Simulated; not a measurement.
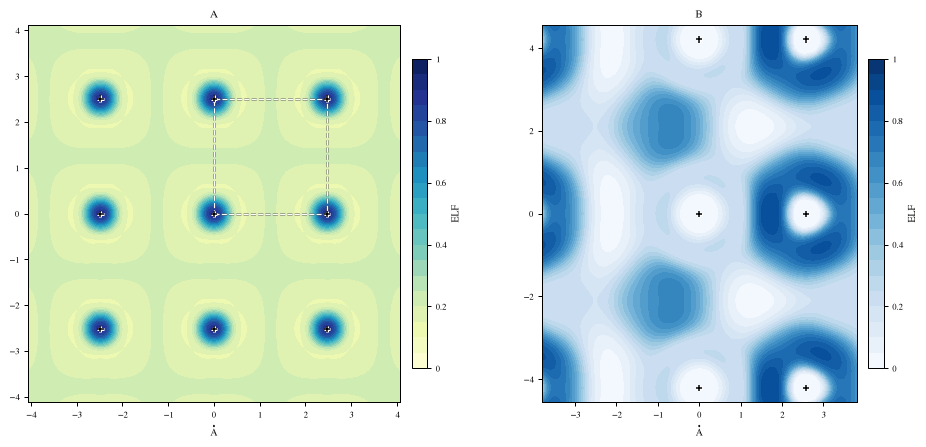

The ELF of 2 systems, each on a plane through atoms (crosses mark nuclei in the plane).

Theory: DFT PBE, scalar-relativistic, plane waves, PAW.

System 1: Cu, the (010) plane of the conventional cell. Space group Cmcm; a structure from a database of computed crystals, not necessarily the ambient phase; computed without spin polarisation; PAW files of the earlier set (soft_1).

System 2: InP, the (11̄0) plane of the conventional cell. Space group P6₃mc; a structure from a database of computed crystals, not necessarily the ambient phase; PAW files of the earlier set (soft_1).

```yaml
crystal:
  lattice:
    - [4.20767, 0.00000, 0.00000]
    - [-2.10384, 3.64395, 0.00000]
    - [0.00000, 0.00000, 6.90242]
  atoms:
    - { symbol: In, position: [0.66667, 0.33333, 0.50010] }
    - { symbol: In, position: [0.33333, 0.66667, 0.00010] }
    - { symbol: P, position: [0.66667, 0.33333, 0.87490] }
    - { symbol: P, position: [0.33333, 0.66667, 0.37490] }
```

> Match each panel to its system.

Panel A is system 1, Cu: the plane holds Cu. Cu–Cu (2.48 Å): the ELF is about 0.20 at the midpoint: no shared electron pair shows on this line. Panel B is system 2, InP: the plane holds In and P. In–P (2.59 Å): the ELF peaks at about 0.90 in the valence shell of P, 0.8 Å from its nucleus, and is about 0.55 at the midpoint.

Wall times: PBE single point (2 atoms), 46 s on 2 threads; PBE cell relaxation (4 atoms), 79 s on one thread. They ran on Arm Neoverse N1. Launch command of the longer: `dft run input.yaml --threads 1 --pin off --max-ram 2048MiB --backend cpu --events-out ev --progress --plain --runs-dir out`. Each time covers all that its run computed. The hosts were shared with other jobs. The program was a development build.
